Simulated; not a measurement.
**Single-point calculation of MgF₂**

MgF₂ (6 atoms in the cell), computed with DFT PBE, scalar-relativistic, plane waves, PAW, no spin polarisation.

The structure derives from a Materials Project entry.

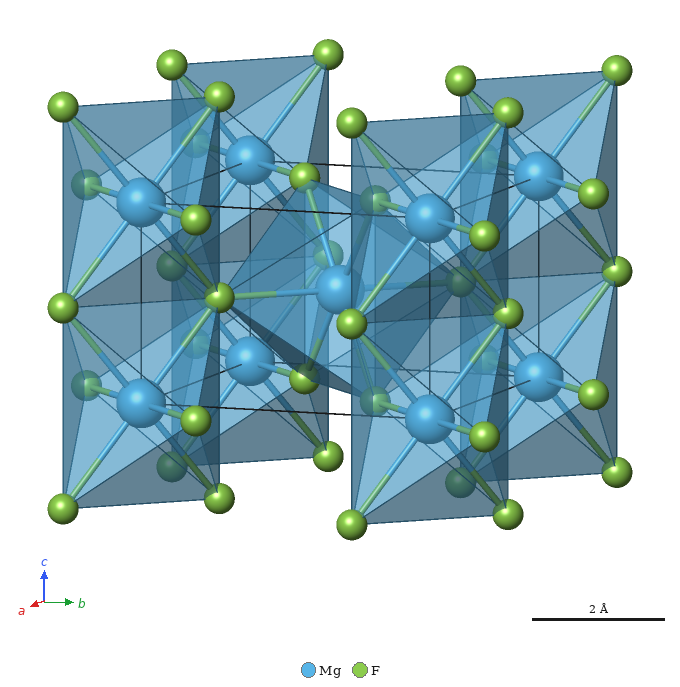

The structure as given in the input (polyhedral view of the cell of the calculation, seen slightly off an axis; polyhedra are completed across the faces of the cell).

**The input**
```yaml
crystal:
  lattice:
    - [4.6959336961, 0.0, 0.0]
    - [0.0, 4.7004636549, 0.0]
    - [0.0, 0.0, 3.0929022681]
  atoms:
    - { symbol: Mg, position: [0.5, 0.5, 0.5] }
    - { symbol: Mg, position: [0.0, 0.0, 0.0] }
    - { symbol: F, position: [0.8034413906, 0.1962855596, 0.5] }
    - { symbol: F, position: [0.1965586094, 0.8037144404, 0.5] }
    - { symbol: F, position: [0.3034413906, 0.3037144404, 0.0] }
    - { symbol: F, position: [0.6965586094, 0.6962855596, 0.0] }
basis:
  ecutwfc: 420
kpoints:
  mp_grid: { grid: [6, 6, 8] }
  band_path: { path: [VBM, CBM], npoints: 2 }
hamiltonian:
  xc: pbe
scf:
  occupations: { method: gaussian, width: 0.02 }
output:
  forces: false
  stress: false
  eigenvalues: true
checkpoint:
  read: start.run
  write: ck
  compress: false
  write_wavefunctions: false
  write_every: 100000
```

Hardware: 2 threads of an Arm (aarch64) CPU, shared host.

Run as:
```bash
dft run input.yaml --threads 2 --pin off --max-ram 5120MiB --backend cpu --events-out ev --progress --plain --runs-dir out
```

**The program's output**
```
Warning: checkpoint.read: basis.xc_grid differs: saved 2, current 1 (points along each axis for each point of the dense box; where the key is left out runs that use forces, runs that use the stress, dielectric runs by a finite field, finite-displacement phonons, runs of phonons.displacement_patterns under a GGA or a meta-GGA, phonons by method: dfpt, dielectric runs by the response, runs on support functions, runs on PAW files under a meta-GGA or a hybrid on one, runs at kind: all_electron or under a hybrid on a GGA, runs under a text's formulas of a gradient, and runs on PAW files that evaluate rPW86 or Becke's exchange or LYP's correlation can take a finer level, which can go by the root key accuracy; a number is taken as typed: the saved number, typed, holds this deck to the state's level, where the deck is accepted there); the SCF iterates at this deck's level from the saved density; a trajectory continued from that state goes on on another energy surface; basis.xc_grid: 2, typed and accepted, keeps it on the saved one
Engine: dft, aarch64-unknown-linux-gnu
Pseudopotentials: kind: paw
Pseudopotential: Mg, paw, valence charge 10, recommended cutoff 420 eV (normal), Mg.paw
Pseudopotential: F, paw, valence charge 7, recommended cutoff 420 eV (normal), F.paw
Functional definition: PBE
  parameter kappa = 0.804
  parameter beta = 0.06672455060314922
  exchange = pbe_x(kappa = kappa, mu = beta*pi^2/3)
  correlation = pbe_c(beta = beta)
Crystal: 6 atoms, lattice volume = 68.270 Å³
Basis set: ecut = 420 eV, 1315 PW (Γ)
Bands: 30, of which v1, the nominal top of the filled ones, is band 24 counted from 1 (23 counted from 0)
Symmetry: 8 space group operations
Space group: Pnnm (ITA 58), of the structure as read, at distance tolerance 4.1e-5 Å
k-points: 80 of 288
Non-local potential: Mg, projectors of the file, l = 0: 3, l = 1: 2, l = 2: 1
Non-local potential: F, projectors of the file, l = 0: 2, l = 1: 2, l = 2: 1
PAW form: soft (Blöchl's): semilocal exchange-correlation on the pseudo side does not see the compensation charge
PAW one-centre angular grid: Mg, 110 points (default); XC on 64 Gauss nodes
PAW one-centre angular grid: F, 110 points (default); XC on 64 Gauss nodes
Initial density: read from a saved state, or passed on in memory by an earlier SCF of this step, an earlier step, the calling program or the single point that the run made first
Initial wavefunctions: pseudopotential atomic-orbital guess
Functional: x = pbe(κ = 0.804, μ = 0.2195149727645171), c = pbe(β = 0.06672455060314922)
iter 1 solved again at ethr=4.14e-8 eV; its pass at ethr=3.10e-3 eV (dr2=1.99e-5 eV) is discarded
SCF iter   1: F=—  HF=-7091.110607 eV  |F-HF|=—  |Δ(HF+E_count)|=         —  Δρ=7.35e-6  dr2=1.49e-8  ethr=4.14e-8  ⟨swp⟩=3.7  Hψ=17413  notcnv=0
preconditioner: auto → Resta (q_TF=auto, 2.573 Å⁻¹)  ε∞=2.7  [insulator: Δε(μ)=6.835 eV  Ē_g=19.299 eV  σ=0.020 eV  W_gap=1.00  n_scr=18 (ndim 8)  ℏωp=25.4 eV  f_vac=0.106  D(μ)=0.00/eV (n_scr^D=0)  ε∞_Penn≈2.7]
SCF iter   2: F=-7091.110607 eV  HF=-7091.110607 eV  |F-HF|=9.08e-9  |Δ(HF+E_count)|=   7.80e-8  Δρ=2.93e-6  dr2=3.25e-9  ethr=3.11e-11  ⟨swp⟩=4.8  Hψ=8107  notcnv=0
SCF 1 converged in 2 iterations: F = -7091.110607 eV  dr2 = 3.25e-9
  greatest PAW one-centre occupation: 1.000 electrons in one spin orbital (limit 2), on the Mg atom at site 1 (counted from 0), in its partial waves of l = 0
NSCF: frozen V_eff on 64 k-points
NSCF: frozen V_eff on 64 k-points
NSCF: frozen V_eff on 55 k-points
NSCF: frozen V_eff on 7 k-points
NSCF: frozen V_eff on 7 k-points
NSCF: frozen V_eff on 7 k-points
NSCF: frozen V_eff on 7 k-points
NSCF: frozen V_eff on 7 k-points
NSCF: frozen V_eff on 3 k-points
SCF converged after 2 iterations
Free energy (F): -7091.110607 eV
Harris-Foulkes:  -7091.110607 eV  (|F-HF|=9.08e-9)
Internal energy: -7091.110607 eV  (E = F + TS)
E sigma→0 (E₀):  -7091.110607 eV
Fermi energy:    5.429691 eV
--- Per-component energies (eV) ---
  E_band       = -839.142555
  E_kinetic    = 985.185680
  E_local      = -5388.968783  (includes V_loc(G=0)·N_el)
  E_nonlocal   = 483.615995
  E_hartree    = 1945.060554
  E_xc         = -380.239242
  E_vxc        = -487.830050  (∫ρ·V_xc dr)
  E_paw        = -1387.945828  (= ΣΔE_a)
  E_vpaw       = -321.273488  (= ΣTr[D̂ρ^β])
  E_aug_tail   = 0.008441  (compensation charges beyond the density's cutoff)
  E_ewald      = -3347.827426
  E_smearing   = -0.000000  (= −TS)
  E_closure    = 0.000000  (closes the sum)
  Σ components = -7091.110607   (vs F -7091.110607, Δ=0.00e0)
--- Band table (eV; the first three rows and the last of 80) ---
  k-point 0: bands = ["-69.0081", "-69.0074", "-35.7839", "-35.7838", "-35.7598", "-35.7597", "-35.7551", "-35.7523", "-18.5638", "-17.8202", "-17.8187", "-17.7651", "-1.8798", "-0.3021", "0.0310", "0.0320", "0.2099", "0.2256", "0.8483", "0.8504", "1.2987", "1.6989", "1.7018", "2.0124", "8.8470", "14.0089", "14.0103", "15.4801", "16.1537", "17.3498"]
  k-point 1: bands = ["-69.0078", "-69.0072", "-35.7824", "-35.7824", "-35.7604", "-35.7597", "-35.7596", "-35.7579", "-18.5117", "-17.8119", "-17.8106", "-17.7708", "-1.7865", "-0.2036", "0.0687", "0.0777", "0.0790", "0.1727", "0.7170", "0.7191", "1.0204", "1.6512", "1.6539", "1.9431", "9.3016", "14.3503", "14.3515", "15.6659", "16.1892", "17.2758"]
  k-point 2: bands = ["-69.0071", "-69.0066", "-35.7789", "-35.7788", "-35.7732", "-35.7713", "-35.7595", "-35.7594", "-18.3711", "-17.7983", "-17.7918", "-17.7908", "-1.5305", "-0.2286", "-0.0171", "0.0760", "0.1533", "0.1550", "0.4347", "0.4773", "0.4794", "1.5162", "1.5184", "1.7347", "10.4478", "15.2141", "15.2146", "15.7547", "16.3224", "17.1272"]
  k-point 79: bands = ["-69.0060", "-69.0060", "-35.7908", "-35.7908", "-35.7735", "-35.7735", "-35.7596", "-35.7596", "-17.9604", "-17.9604", "-17.8000", "-17.8000", "-1.5643", "-1.5643", "-0.8285", "-0.8285", "0.6009", "0.6009", "0.6757", "0.6757", "1.4462", "1.4462", "1.5493", "1.5493", "14.8729", "14.8729", "15.1106", "15.1106", "16.3037", "16.3037"]
```

**Key numbers**

```tsv
quantity	value
outcome	converged
space group (tolerance 0.01 Å)	P4₂/mnm (136)
electrons treated	48
free energy	−7091.1106 eV
Fermi energy	5.430 eV
gap on the k-point mesh	6.83 eV
gap on the band path	6.83 eV
wall time	6.2 s (CPU time 11 s)
peak memory	0.37 GiB
```
